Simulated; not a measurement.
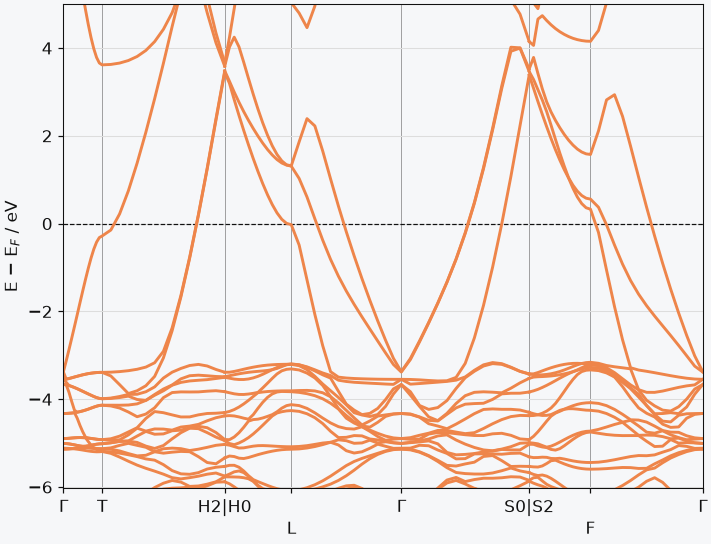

Band structure. Energies are counted from the Fermi level.

**Which of these calculations gave it?**
A. MnSe, space group Fm-3m (No. 225), 2 atoms in the cell; PBEsol
B. Ag, space group R-3m (No. 166), 3 atoms in the cell; r2SCAN
C. Ge, space group I4_1/amd, 2 atoms in the cell; PBEsol

B. A metal: 3 bands cross the Fermi level along this path. A rhombohedral lattice: the path Γ–T–H2|H0–L–Γ–S0|S2–F–Γ runs through the special points of its Brillouin zone.

Level of theory: DFT r2SCAN, scalar-relativistic, plane waves, PAW, no spin polarisation, 18×18×18 k mesh, 500 eV cutoff, Gaussian smearing of 0.1 eV.

Cost: 3 timed runs behind this took 28 s to 4.8 min of wall time each, on one thread of Arm Neoverse V2 or Intel Xeon Platinum 8488C (Sapphire Rapids). Shared hosts; development build.
